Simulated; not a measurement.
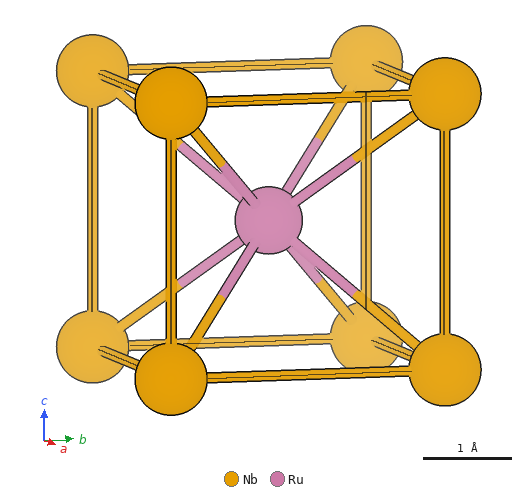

We look at a ball-and-stick model of the crystal slightly off an axis. One unit cell is outlined, and atoms on its boundary appear in each equivalent place.

NbRu, a = 3.26 Å, b = 3.26 Å, c = 3.18 Å, α = 90.00°, β = 90.00°, γ = 90.00°.

Level of theory and settings: unnamed code, DFT r2SCAN, scalar-relativistic, plane waves, PAW, a cutoff energy of 500 eV, k-grid 16×16×16, Gaussian smearing of 0.15 eV, no spin polarisation.

Question: What is the electronic character?

Answer: A metal: bands cross the Fermi level.

Question: What pressure does the calculation give for this cell?

Answer: The computed pressure is -15.4 GPa (stretched: it would shrink). The stress isn't hydrostatic: its largest component is 17.0 GPa in size.

The model was built from a structure as deposited in the Crystallography Open Database. The cell was then strained or its atoms displaced on purpose. It went into a calculation with the program.

At this level of theory the run's own cell isn't at rest (stretched, at -15 GPa), so its distances can differ from those at equilibrium, the more so the softer the solid.

Timing: the r2SCAN single point behind this (2 atoms in its input) took 16 s of wall time on one thread of Intel Xeon 6975P-C (Granite Rapids), with a peak memory of 0.64 GiB. The host was shared, so the time is rough. The program was a development build.
